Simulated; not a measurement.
**VPt2: geometry relaxation**

The run: geometry relaxation of VPt2 (Immm, 3 atoms in the cell). Method and program: DFT PBEsol, scalar-relativistic, plane waves, PAW, no spin polarisation.

The structure derives from an entry of the Crystallography Open Database. It belongs to a series of runs on one base structure; here: relaxed at 20 GPa.

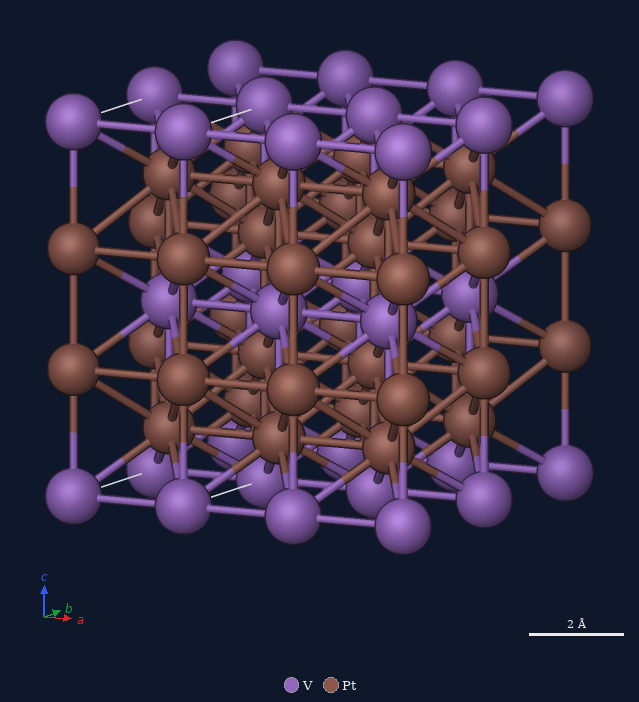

*The starting structure (ball-and-stick view of the cell 2 times as large as that of the calculation, set on its symmetry axes, repeated 3 × 2 × 1, seen slightly off an axis). An atom can appear more than once, as a periodic image.*

Summary:

| quantity | value |
| --- | --- |
| outcome | converged |
| space group (tolerance 0.01 Å) | Immm (71) |
| electrons treated | 49 |
| free energy | −27654.5066 eV |
| Fermi energy | 23.885 eV |
| gap on the k-point mesh | none (metallic) |
| pressure | 19.97 GPa |
| final volume | 39.98 Å³ |
| largest force (length of the vector) at the end | 0.004 eV/Å |
| final cell | a = 4.656 Å, b = 4.656 Å, c = 4.656 Å, α = 146.89°, β = 133.00°, γ = 58.69° |
| hardware | 1 thread of AMD EPYC (Zen 5), 16 GiB of memory available, shared host |
| wall time | 60 s |
| peak memory | 1 GiB |

Notes:

The run has no spin polarisation, so a magnetic state may lie lower. Spin–orbit coupling is left out, which matters for Pt. The cell was relaxed to the target pressure of the input; what is minimised is then the enthalpy E + pV.

Input file:
```yaml
crystal:
  lattice:
    - [-1.3258301158, 1.8545436505, 4.0591663898]
    - [1.3258301158, -1.8545436505, 4.0591663898]
    - [1.3258301158, 1.8545436505, -4.0591663898]
  atoms:
    - { symbol: V, position: [0.0, 0.0, 0.0] }
    - { symbol: Pt, position: [0.3389244671, 0.3389244671, 0.0] }
    - { symbol: Pt, position: [0.6610755329, 0.6610755329, 0.0] }
basis:
  ecutwfc: 420
kpoints:
  mp_grid: { grid: [18, 18, 18] }
hamiltonian:
  xc: pbesol
scf:
  occupations: { method: gaussian, width: 0.1 }
output:
  forces: true
  stress: true
  eigenvalues: true
relax:
  adjacent_minimum: "off"
  f_tol: 0.008
  max_steps: 50
  cell: { stress_tol: 0.08, p_target: 20.0 }
```

Run as:
```bash
dft run input.yaml --threads 1 --pin off --max-ram 2560MiB --backend cpu --events-out ev --progress --plain --runs-dir out
```

Log:
```
basis.fft_grid_basis auto: the FFT boxes are laid along the combinations [[1, 0, 1], [0, 1, 1], [0, 0, 1]] of the cell's own vectors, 3.709, 2.652 and 4.656 Å long. The dense box has 25×18×32 points. Along the cell's own vectors, as sized, it would have 32×32×32, 2.28 times as many. Of the 8 symmetry operations that the crystal satisfies within crystal.symmetry.tolerance (time reversal apart; of a slab, those that keep its plane) the dense box along the cell's own vectors carries 8, and the one as laid loses 6 of those. basis.fft_grid_basis: typed keeps the cell's own vectors: state it where this run's energies or levels are differenced outside the engine with another run's, or held beside a run that keeps those vectors.
Engine: dft, x86_64-unknown-linux-gnu
Pseudopotentials: kind: paw
Pseudopotential: V, paw, valence charge 13, recommended cutoff 420 eV (normal), V.paw
Pseudopotential: Pt, paw, valence charge 18, recommended cutoff 420 eV (normal), Pt.paw
Functional definition: PBEsol
  exchange = pbesol_x
  correlation = pbesol_c
Crystal: 3 atoms, lattice volume = 39.923 Å³
Basis set: ecut = 420 eV, 779 PW (Γ), FFT grids on a1+a3, a2+a3, a3, exchange–correlation on 50×36×64 points (8 copies of the dense FFT grid, shifted against one another)
Bands: 30, of which v1, the nominal top of the filled ones, is band 25 counted from 1 (24 counted from 0)
Symmetry: 8 space group operations
Space group: Immm (ITA 71), of the structure as read, at distance tolerance 3.4e-5 Å
k-points: 865 of 5832
Non-local potential: V, projectors of the file, l = 0: 3, l = 1: 2, l = 2: 3, l = 3: 1
Non-local potential: Pt, projectors of the file, l = 0: 3, l = 1: 2, l = 2: 2, l = 3: 1
PAW form: soft (Blöchl's): semilocal exchange-correlation on the pseudo side does not see the compensation charge
PAW frozen core: V, regenerated for the run's functional, and the local potential with it (the file was generated under x = pbe(κ = 0.804, μ = 0.2195149727645171), c = pbe(β = 0.06672455060314922))
PAW frozen core: Pt, regenerated for the run's functional, and the local potential with it (the file was generated under x = pbe(κ = 0.804, μ = 0.2195149727645171), c = pbe(β = 0.06672455060314922))
PAW one-centre angular grid: V, 590 points (default); XC on 64 Gauss nodes
PAW one-centre angular grid: Pt, 590 points (default); XC on 64 Gauss nodes
Initial density: superposition of atomic densities (neutral atoms: chi_scale 0, normalization atom), corrected by the library's trained network
Initial wavefunctions: pseudopotential atomic-orbital guess
Functional: x = pbesol(κ = 0.804, μ = 0.12345679012345678), c = pbesol(β = 0.046)
SCF iter   1: F=—  HF=-27654.501577 eV  |F-HF|=—  |Δ(HF+E_count)|=         —  Δρ=8.37e-3  dr2=1.82e-2  ethr=1.77e-3  ⟨swp⟩=4.7  Hψ=87003  notcnv=0
preconditioner: auto → Kerker (q_TF=auto, 2.823 Å⁻¹)  [metal: Δε(μ)=0.001 eV  Ē_g=6.463 eV  σ=0.100 eV  W_gap=0.01  n_scr=10 (ndim 8)  ℏωp=29.4 eV  f_vac=0.000  D(μ)=1.84/eV (n_scr^D=14)]
SCF iter   2: F=—  HF=-27654.500549 eV  |F-HF|=—  |Δ(HF+E_count)|=   1.03e-3  Δρ=4.17e-3  dr2=4.87e-3  ethr=3.71e-5  ⟨swp⟩=2.0  Hψ=42967  notcnv=0  defer=13
SCF iter   3: F=—  HF=-27654.499635 eV  |F-HF|=—  |Δ(HF+E_count)|=   9.14e-4  Δρ=4.63e-4  dr2=7.16e-5  ethr=9.94e-6  ⟨swp⟩=2.2  Hψ=36885  notcnv=0  defer=13
SCF iter   4: F=—  HF=-27654.499624 eV  |F-HF|=—  |Δ(HF+E_count)|=   1.13e-5  Δρ=1.15e-4  dr2=3.79e-6  ethr=1.46e-7  ⟨swp⟩=2.2  Hψ=38445  notcnv=0  defer=13
SCF iter   5: F=—  HF=-27654.499623 eV  |F-HF|=—  |Δ(HF+E_count)|=   5.33e-7  Δρ=2.55e-5  dr2=2.61e-7  ethr=7.73e-9  ⟨swp⟩=2.5  Hψ=35472  notcnv=0  defer=13
SCF iter   6: F=-27654.499623 eV  HF=-27654.499623 eV  |F-HF|=3.27e-8  |Δ(HF+E_count)|=   2.16e-8  Δρ=9.61e-6  dr2=4.27e-8  ethr=2.04e-10  ⟨swp⟩=6.1  Hψ=91091  notcnv=0
SCF 1 converged in 6 iterations: F = -27654.499623 eV  dr2 = 4.27e-8
  greatest PAW one-centre occupation: 1.000 electrons in one spin orbital (limit 2), on the Pt atom at site 2 (counted from 0), in its partial waves of l = 0
relax step   1: F+E_penalty+E_count = -27654.49962332 eV  Δ(F+E_penalty+E_count) = +0.000e0 eV  max|allowed force component| = 3.707e-2 eV/Å  Δτ_max = 0.0000 Å  P = +20.500 GPa  Ω = 39.923 Å³  (6 SCF iters, dr2 threshold 1.00e-7 eV, accepted)
Crystal: 3 atoms, lattice volume = 40.030 Å³
Initial density: handed on by an earlier stage of this run
Initial wavefunctions: those handed on with the density
iter 1 solved again at ethr=3.71e-6 eV; its pass at ethr=3.10e-3 eV (dr2=1.82e-3 eV) is discarded
SCF iter   1: F=—  HF=-27654.513127 eV  |F-HF|=—  |Δ(HF+E_count)|=         —  Δρ=1.55e-3  dr2=1.83e-3  ethr=3.71e-6  ⟨swp⟩=1.0  Hψ=88854  notcnv=0
preconditioner: auto → Kerker (q_TF=auto, 2.822 Å⁻¹)  [metal: Δε(μ)=0.002 eV  Ē_g=6.416 eV  σ=0.100 eV  W_gap=0.01  n_scr=10 (ndim 8)  ℏωp=29.3 eV  f_vac=0.000  D(μ)=1.86/eV (n_scr^D=14)]
SCF iter   2: F=—  HF=-27654.513029 eV  |F-HF|=—  |Δ(HF+E_count)|=   9.76e-5  Δρ=8.56e-4  dr2=6.02e-4  ethr=3.71e-6  ⟨swp⟩=1.0  Hψ=25950  notcnv=0
SCF iter   3: F=—  HF=-27654.512973 eV  |F-HF|=—  |Δ(HF+E_count)|=   5.62e-5  Δρ=8.85e-5  dr2=5.26e-6  ethr=1.23e-6  ⟨swp⟩=1.0  Hψ=25957  notcnv=0
SCF iter   4: F=—  HF=-27654.512962 eV  |F-HF|=—  |Δ(HF+E_count)|=   1.03e-5  Δρ=2.16e-5  dr2=1.37e-7  ethr=1.07e-8  ⟨swp⟩=2.0  Hψ=36591  notcnv=0
iter 5 did not close the SCF: its close was put off for the readings that it lacked (scf_convergence_deferred on its scf_iter line)
SCF iter   5: F=-27654.512962 eV  HF=-27654.512962 eV  |F-HF|=1.14e-8  |Δ(HF+E_count)|=   2.97e-8  Δρ=5.18e-6  dr2=1.57e-8  ethr=2.80e-10  ⟨swp⟩=2.0  Hψ=45252  notcnv=0
SCF iter   6: F=-27654.512962 eV  HF=-27654.512962 eV  |F-HF|=3.78e-10  |Δ(HF+E_count)|=   3.74e-9  Δρ=1.09e-6  dr2=5.96e-10  ethr=3.20e-11  ⟨swp⟩=1.5  Hψ=68072  notcnv=0
SCF 2 converged in 6 iterations: F = -27654.512962 eV  dr2 = 5.96e-10
relax step   2: F+E_penalty+E_count = -27654.51296243 eV  Δ(F+E_penalty+E_count) = -1.334e-2 eV  max|allowed force component| = 9.719e-3 eV/Å  Δτ_max = 0.0017 Å  P = +19.483 GPa  Ω = 40.030 Å³  energy of the carried Pulay correction = -5.348e-5 eV  (6 SCF iters, dr2 threshold 3.00e-7 eV, accepted)
Crystal: 3 atoms, lattice volume = 39.977 Å³
iter 1 solved again at ethr=8.74e-7 eV; its pass at ethr=3.10e-3 eV (dr2=4.28e-4 eV) is discarded
SCF iter   1: F=—  HF=-27654.506598 eV  |F-HF|=—  |Δ(HF+E_count)|=         —  Δρ=7.46e-4  dr2=4.29e-4  ethr=8.74e-7  ⟨swp⟩=1.0  Hψ=88852  notcnv=0
preconditioner: auto → Kerker (q_TF=auto, 2.822 Å⁻¹)  [metal: Δε(μ)=0.002 eV  Ē_g=6.415 eV  σ=0.100 eV  W_gap=0.01  n_scr=10 (ndim 8)  ℏωp=29.4 eV  f_vac=0.000  D(μ)=1.85/eV (n_scr^D=14)]
SCF iter   2: F=—  HF=-27654.506582 eV  |F-HF|=—  |Δ(HF+E_count)|=   1.57e-5  Δρ=4.08e-4  dr2=1.39e-4  ethr=8.74e-7  ⟨swp⟩=1.0  Hψ=25950  notcnv=0
SCF iter   3: F=—  HF=-27654.506552 eV  |F-HF|=—  |Δ(HF+E_count)|=   3.03e-5  Δρ=4.25e-5  dr2=1.26e-6  ethr=2.85e-7  ⟨swp⟩=1.0  Hψ=25958  notcnv=0
iter 4 did not close the SCF: its close was put off for the readings that it lacked (scf_convergence_deferred on its scf_iter line)
SCF iter   4: F=-27654.506552 eV  HF=-27654.506552 eV  |F-HF|=1.59e-8  |Δ(HF+E_count)|=   1.33e-7  Δρ=1.04e-5  dr2=2.95e-8  ethr=2.58e-9  ⟨swp⟩=2.0  Hψ=36350  notcnv=0
iter 5 did not close the SCF: its close was put off for the readings that it lacked (scf_convergence_deferred on its scf_iter line)
SCF iter   5: F=-27654.506552 eV  HF=-27654.506552 eV  |F-HF|=2.50e-9  |Δ(HF+E_count)|=   6.13e-9  Δρ=2.56e-6  dr2=3.51e-9  ethr=6.03e-11  ⟨swp⟩=2.0  Hψ=45113  notcnv=0
SCF iter   6: F=-27654.506552 eV  HF=-27654.506552 eV  |F-HF|=1.13e-10  |Δ(HF+E_count)|=  8.73e-10  Δρ=5.41e-7  dr2=1.60e-10  ethr=7.16e-12  ⟨swp⟩=1.0  Hψ=69159  notcnv=0
SCF 3 converged in 6 iterations: F = -27654.506552 eV  dr2 = 1.60e-10
relax step   3: F+E_penalty+E_count = -27654.50655157 eV  Δ(F+E_penalty+E_count) = +6.411e-3 eV  max|allowed force component| = 3.808e-3 eV/Å  Δτ_max = 0.0002 Å  P = +19.972 GPa  Ω = 39.977 Å³  energy of the carried Pulay correction = -2.728e-5 eV  (6 SCF iters, dr2 threshold 3.00e-7 eV, accepted)
Initial wavefunctions: pseudopotential atomic-orbital guess (no wavefunctions were taken with the density)
iter 1 solved again at ethr=2.76e-8 eV; its pass at ethr=3.10e-3 eV (dr2=1.35e-5 eV) is discarded
SCF iter   1: F=—  HF=-27654.506587 eV  |F-HF|=—  |Δ(HF+E_count)|=         —  Δρ=4.13e-6  dr2=1.32e-9  ethr=2.76e-8  ⟨swp⟩=3.2  Hψ=154783  notcnv=0
eigensolver tolerance schedule: the retry pair's looser diagonalisation over-reported the residual by 10281.23 of it (diagonalisation noise at 0.10 of the residual, at the tolerance the schedule requests for it); recorded, not acted on — ethr = c·dr2/N_el stays at c = 1.0e-1
preconditioner: auto → Kerker (q_TF=auto, 2.822 Å⁻¹)  [metal: Δε(μ)=0.002 eV  Ē_g=6.419 eV  σ=0.100 eV  W_gap=0.01  n_scr=10 (ndim 8)  ℏωp=29.4 eV  f_vac=0.000  D(μ)=1.85/eV (n_scr^D=14)]
SCF iter   2: F=—  HF=-27654.506580 eV  |F-HF|=—  |Δ(HF+E_count)|=   7.11e-6  Δρ=2.14e-6  dr2=3.26e-10  ethr=2.69e-12  ⟨swp⟩=3.0  Hψ=54102  notcnv=0
iter 3 did not close the SCF: its close was put off for the readings that it lacked (scf_convergence_deferred on its scf_iter line)
SCF iter   3: F=-27654.506580 eV  HF=-27654.506580 eV  |F-HF|=1.82e-11  |Δ(HF+E_count)|=  1.46e-11  Δρ=3.28e-7  dr2=2.38e-11  ethr=1.00e-12  ⟨swp⟩=2.8  Hψ=47104  notcnv=0
iter 4 did not close the SCF: its close was put off for the readings that it lacked (scf_convergence_deferred on its scf_iter line)
SCF iter   4: F=-27654.506580 eV  HF=-27654.506580 eV  |F-HF|=3.64e-12  |Δ(HF+E_count)|=    0.00e0  Δρ=8.49e-8  dr2=3.56e-12  ethr=1.00e-12  ⟨swp⟩=1.0  Hψ=25950  notcnv=0
iter 5 did not close the SCF: its close was put off for the readings that it lacked (scf_convergence_deferred on its scf_iter line)
SCF iter   5: F=-27654.506580 eV  HF=-27654.506580 eV  |F-HF|=7.28e-12  |Δ(HF+E_count)|=  7.28e-12  Δρ=1.65e-8  dr2=1.92e-13  ethr=1.00e-12  ⟨swp⟩=1.0  Hψ=25950  notcnv=0
iter 6 did not close the SCF: its close was put off for the readings that it lacked (scf_convergence_deferred on its scf_iter line)
SCF iter   6: F=-27654.506580 eV  HF=-27654.506580 eV  |F-HF|=7.28e-12  |Δ(HF+E_count)|=  7.28e-12  Δρ=2.65e-9  dr2=1.78e-15  ethr=1.00e-12  ⟨swp⟩=1.0  Hψ=25950  notcnv=0
SCF iter   7: F=-27654.506580 eV  HF=-27654.506580 eV  |F-HF|=3.64e-12  |Δ(HF+E_count)|=  3.64e-12  Δρ=5.81e-10  dr2=1.03e-16  ethr=1.00e-12  ⟨swp⟩=1.0  Hψ=55360  notcnv=0
SCF 4 converged in 7 iterations: F = -27654.506580 eV  dr2 = 1.03e-16
relax step   4: F+E_penalty+E_count = -27654.50657992 eV  Δ(F+E_penalty+E_count) = -2.834e-5 eV  max|allowed force component| = 3.809e-3 eV/Å  Δτ_max = 0.0000 Å  P = +19.971 GPa  Ω = 39.977 Å³  stress off target by 5.26e-2 GPa  SCF on the basis re-selected at this cell (its energy is not comparable with the rows above)  (7 SCF iters)
```

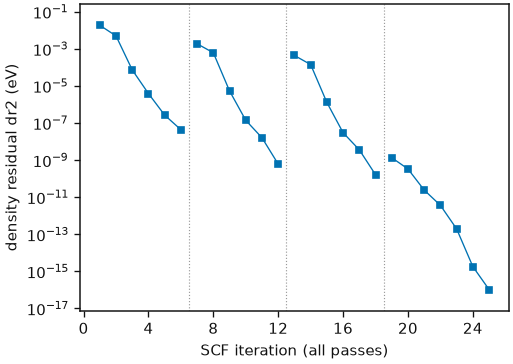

*Convergence of the self-consistent field: density residual dr2 against the SCF iteration. The dotted lines part the SCF passes of the relaxation: geometry steps, rejected trials and re-solves on a re-selected basis.*

The passes take 6, 6, 6 and 7 iterations.

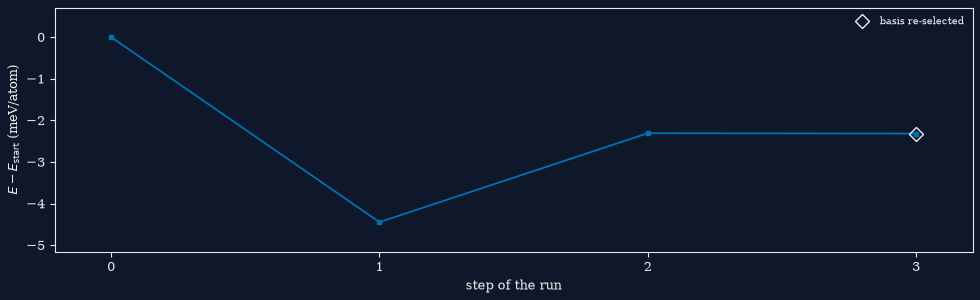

*Progress of the relaxation, step by step (the first geometry is step 0 here and step 1 in the log).*

No atom moves by more than 0.005 Å relative to the cell. Over 2 geometry steps the energy falls by 2.3 meV per atom. The largest force component goes from 0.037 to 0.0038 eV/Å. The pressure goes from 20.50 to 19.97 GPa. A last SCF at the same geometry on a re-selected plane-wave basis shifts the energy by next to nothing (0.0 meV per atom).

```
basis re-selected at this cell: Δ(F+E_penalty+E_count) = -2.834e-5 eV, ΔP = -0.000 GPa vs the last step (what re-selecting the basis moved, of the pressure what is left beyond the Pulay correction that the steps carried, after the strain that the cell walked since its last selection, with what the two solves' SCF thresholds leave and, on support functions, any second-order correction that the steps lacked; it is no measure of the basis error at this ecutwfc). This SCF's stress stands 5.26e-2 GPa from its target on what of the cell is left free (relax.cell.stress_tol is 8.00e-2 GPa) and its largest allowed force component is 3.81e-3 eV/Å (relax.f_tol is 8.00e-3 eV/Å): within both
SCF converged after 7 iterations
Free energy (F): -27654.506580 eV
Harris-Foulkes:  -27654.506580 eV  (|F-HF|=3.64e-12)
Internal energy: -27654.497339 eV  (E = F + TS)
E sigma→0 (E₀):  -27654.501959 eV
Entropy (-TS):   -0.009241 eV (-3.080 meV/atom)
Fermi energy:    23.885072 eV
--- Per-component energies (eV) ---
  E_band       = -322.636168
  E_kinetic    = 1621.996682
  E_local      = -3590.752897  (includes V_loc(G=0)·N_el)
  E_nonlocal   = 358.358753
  E_hartree    = 1422.109052
  E_xc         = -655.535507
  E_vxc        = -776.780935  (∫ρ·V_xc dr)
  E_paw        = -19718.800248  (= ΣΔE_a)
  E_vpaw       = -779.676495  (= ΣTr[D̂ρ^β])
  E_aug_tail   = 0.000622  (compensation charges beyond the density's cutoff)
  E_ewald      = -7092.597436
  E_core_change = 0.723641  (= ΣΔE_core)
  E_smearing   = -0.009241  (= −TS)
  E_closure    = 0.000000  (closes the sum)
  Σ components = -27654.506580   (vs F -27654.506580, Δ=0.00e0)
--- Forces (eV/Å), atoms counted from 1 ---
  atom   1  V      0.00000000     0.00000000     0.00000000
  atom   2  Pt     0.00000000     0.00000000    -0.00380906
  atom   3  Pt     0.00000000     0.00000000     0.00380906
  max |Σ_I F_I| component: 4.34e-19 eV/Å
--- Stress (GPa, compression-positive) ---
       19.954297       0.000000       0.000000
        0.000000      20.012677       0.000000
        0.000000       0.000000      19.947409
  P = ⅓ Tr σ = 19.9715 GPa (199.715 kbar)
--- Band table (eV; the first three rows and the last of 865) ---
  k-point 0: bands = ["-75.1444", "-75.0985", "-40.3828", "-29.4937", "-29.4731", "-29.2149", "-29.1966", "-29.1171", "-29.1026", "-14.3944", "-14.3564", "-13.9954", "13.4677", "16.9130", "18.1857", "18.2417", "19.1755", "19.3682", "19.8834", "20.3281", "21.7141", "21.8794", "22.1612", "22.8306", "23.0356", "23.9098", "25.0028", "25.6903", "29.0676", "29.3212"]
  k-point 1: bands = ["-75.1433", "-75.0984", "-40.3809", "-29.4933", "-29.4695", "-29.2158", "-29.2102", "-29.1160", "-29.1135", "-14.3923", "-14.3555", "-14.0113", "13.6060", "17.0195", "18.2118", "18.2980", "19.0972", "19.3665", "19.7269", "20.3742", "21.6242", "21.7701", "22.2829", "22.2946", "23.5963", "23.9311", "24.9833", "25.7326", "29.2562", "29.4288"]
  k-point 2: bands = ["-75.1400", "-75.0980", "-40.3751", "-29.4917", "-29.4591", "-29.2453", "-29.2201", "-29.1533", "-29.1069", "-14.3865", "-14.3529", "-14.0568", "14.0073", "17.3256", "18.2848", "18.4242", "18.8443", "19.3323", "19.5209", "20.3598", "21.3130", "21.4930", "22.0868", "22.5365", "23.9825", "24.0292", "24.9616", "25.7882", "29.7545", "29.7906"]
  k-point 864: bands = ["-75.1317", "-75.1113", "-40.3840", "-29.4994", "-29.3476", "-29.2615", "-29.2170", "-29.1879", "-29.0821", "-14.4029", "-14.3542", "-13.9946", "15.3851", "16.1050", "16.6692", "17.5697", "18.2679", "19.5291", "20.7187", "20.8403", "20.8491", "22.1051", "22.5884", "22.9246", "23.5689", "25.4917", "25.6385", "25.7575", "26.0942", "26.3409"]
--- Relaxed structure (3 steps of the walk, 3 accepted, 1 SCFs on fresh bases) ---
  F+E_penalty+E_count = -27654.50657992 eV   max|allowed force component| = 3.809e-3 eV/Å   (the final SCF, on the basis selected at the relaxed cell)
  cell:  # Å, volume = 39.9773 Å³
    - [-1.3266853121135647, 1.8563227031429823, 4.058188921992998]
    - [1.3266853121135647, -1.8563227031429823, 4.058188921992998]
    - [1.3266853121135647, 1.8563227031429823, -4.058188921992998]
  atoms:
    - { symbol: V, position: [-2.0796039891131668e-36, 1.8533765612976796e-37, -2.2649416452429346e-36] }
    - { symbol: Pt, position: [0.33874710614046877, 0.33874710614046877, 7.993777958409224e-21] }
    - { symbol: Pt, position: [0.6612528938595312, 0.6612528938595312, 7.921972171253649e-20] }
```

Trajectory as extended XYZ (Å, eV, eV/Å), 4 frames, from step=1 to step=4:
```
3
Lattice="-1.3258 1.8545 4.0592 1.3258 -1.8545 4.0592 1.3258 1.8545 -4.0592" Properties=species:S:1:pos:R:3:forces:R:3 step=1 energy=-27654.49962 pressure_GPa=20.50
V     0.0000    0.0000    0.0000    0.0000   0.0000   0.0000
Pt    0.0000    0.0000    2.7515    0.0000   0.0000  -0.0371
Pt    0.0000    0.0000    5.3668    0.0000   0.0000   0.0371
3
Lattice="-1.3274 1.8567 4.0605 1.3274 -1.8567 4.0605 1.3274 1.8567 -4.0605" Properties=species:S:1:pos:R:3:forces:R:3 step=2 energy=-27654.51296 pressure_GPa=19.48
V     0.0000    0.0000    0.0000    0.0000   0.0000   0.0000
Pt    0.0000    0.0000    2.7507    0.0000   0.0000   0.0097
Pt    0.0000    0.0000    5.3702    0.0000   0.0000  -0.0097
3
Lattice="-1.3267 1.8563 4.0582 1.3267 -1.8563 4.0582 1.3267 1.8563 -4.0582" Properties=species:S:1:pos:R:3:forces:R:3 step=3 energy=-27654.50655 pressure_GPa=19.97
V     0.0000    0.0000    0.0000    0.0000   0.0000   0.0000
Pt    0.0000    0.0000    2.7494    0.0000   0.0000  -0.0038
Pt    0.0000    0.0000    5.3670    0.0000   0.0000   0.0038
3
Lattice="-1.3267 1.8563 4.0582 1.3267 -1.8563 4.0582 1.3267 1.8563 -4.0582" Properties=species:S:1:pos:R:3:forces:R:3 step=4 energy=-27654.50658 pressure_GPa=19.97
V     0.0000    0.0000    0.0000    0.0000   0.0000   0.0000
Pt    0.0000    0.0000    2.7494    0.0000   0.0000  -0.0038
Pt    0.0000    0.0000    5.3670    0.0000   0.0000   0.0038
```

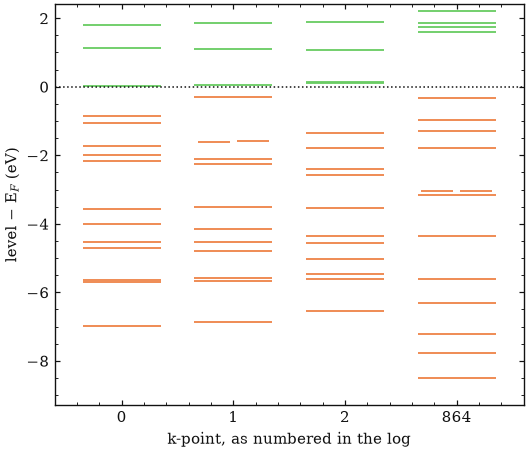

*Kohn–Sham levels near the Fermi level (dotted) at the few k-points that the log prints; levels within 0.02 eV of each other stand side by side.*

The system is metallic on the full mesh.
